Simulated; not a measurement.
Input file:

```
crystal:
  lattice:
    - [5.0041352798, 0.0, 0.0029991292]
    - [0.0, 5.0622496514, 0.0]
    - [-0.8845168677, 0.0, 5.1462750771]
  atoms:
    - { symbol: Ta, position: [0.2936287368, 0.045909125, 0.2161817619] }
    - { symbol: Ta, position: [0.7063712632, 0.545909125, 0.2838182381] }
    - { symbol: Ta, position: [0.7063712632, 0.954090875, 0.7838182381] }
    - { symbol: Ta, position: [0.2936287368, 0.454090875, 0.7161817619] }
    - { symbol: "N", position: [0.4437249385, 0.7559529701, 0.4789290769] }
    - { symbol: "N", position: [0.5562750615, 0.2559529701, 0.0210709231] }
    - { symbol: "N", position: [0.5562750615, 0.2440470299, 0.5210709231] }
    - { symbol: "N", position: [0.4437249385, 0.7440470299, 0.9789290769] }
    - { symbol: O, position: [0.0621430384, 0.3251448598, 0.3475371999] }
    - { symbol: O, position: [0.9378569616, 0.8251448598, 0.1524628001] }
    - { symbol: O, position: [0.9378569616, 0.6748551402, 0.6524628001] }
    - { symbol: O, position: [0.0621430384, 0.1748551402, 0.8475371999] }
kpoints:
  mp_grid: { grid: [6, 6, 6] }
hamiltonian:
  xc: lda
scf:
  occupations: { method: fermi_dirac, width: 0.02 }
relax:
  f_tol: 0.005
  cell: {}
output:
  write_density: true
  write_potential: true
  elf: true
  volumetric_format: npy
```

Run with:

```sh
dft run input.yaml --threads 4 --pin off --max-ram 7372MiB --backend cpu --events-out ev --progress --plain --runs-dir out
```

Below, planes, directions and counts refer to the conventional cell (a = 4.92 Å, b = 4.99 Å, c = 5.14 Å, α = 90.00°, β = 99.90°, γ = 90.00°).

The fields are those of the relaxed geometry.

Space group P2₁/c; started from the measured structure prototype, which need not be the ambient phase.

Level of theory: DFT, LDA, plane waves, PAW.

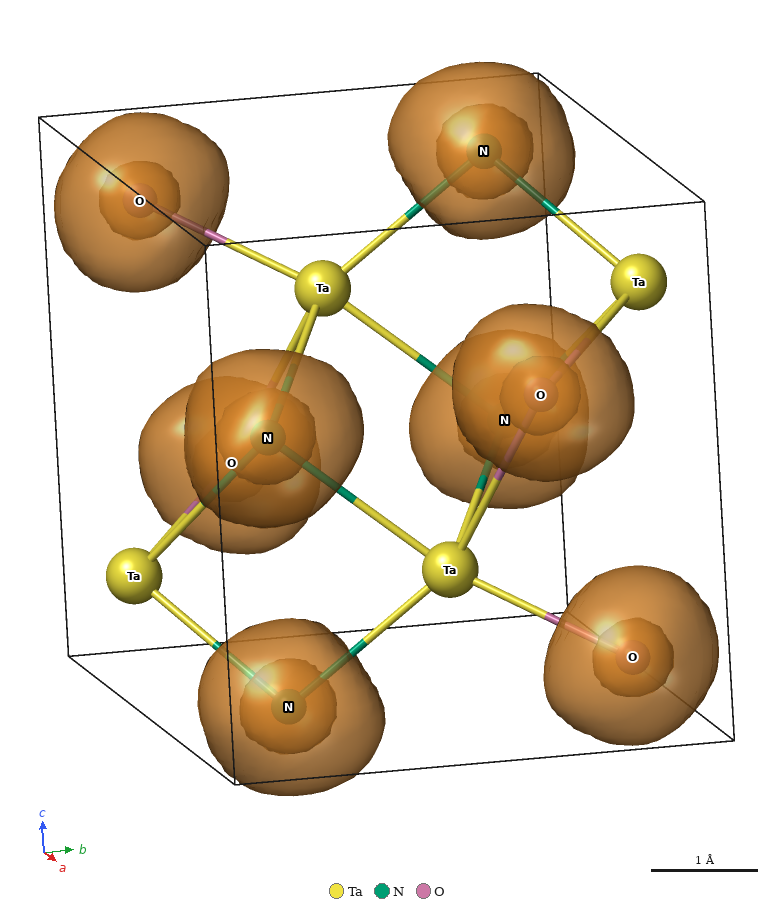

TaNO. Isosurface of the ELF at 0.7 (orange), seen slightly off an axis. Only the valence region is drawn (cores and ρ < 0.01 e/Å³ removed). Sticks mark near contacts.

Core electrons are frozen (PAW), and the valence fields are smoothed inside the atomic spheres.

Q: Where are the electrons localised?

A: The surface consists of four regions wrapped around N (the valence shell of each) and four regions wrapped around O (the valence shell of each), counted in one cell of 12 atoms. Regions shared between cells count once. Profiles from the grid: Ta–O (1.99 Å): the ELF peaks at about 0.80 in the valence shell of O, 0.6 Å from its nucleus, and drops to about 0.25 between the two atoms; no localised pair shows between them. Ta–N (2.04 Å): the ELF peaks at about 0.85 in the valence shell of N, 0.6 Å from its nucleus, and is about 0.30 at the midpoint.

Time and hardware: the LDA relaxation behind this (12 atoms in its input) took 30 s of wall time on 4 threads of AMD EPYC 9R45 (Zen 5), with a peak memory of 0.87 GiB. The host was shared, and the program was a development build.
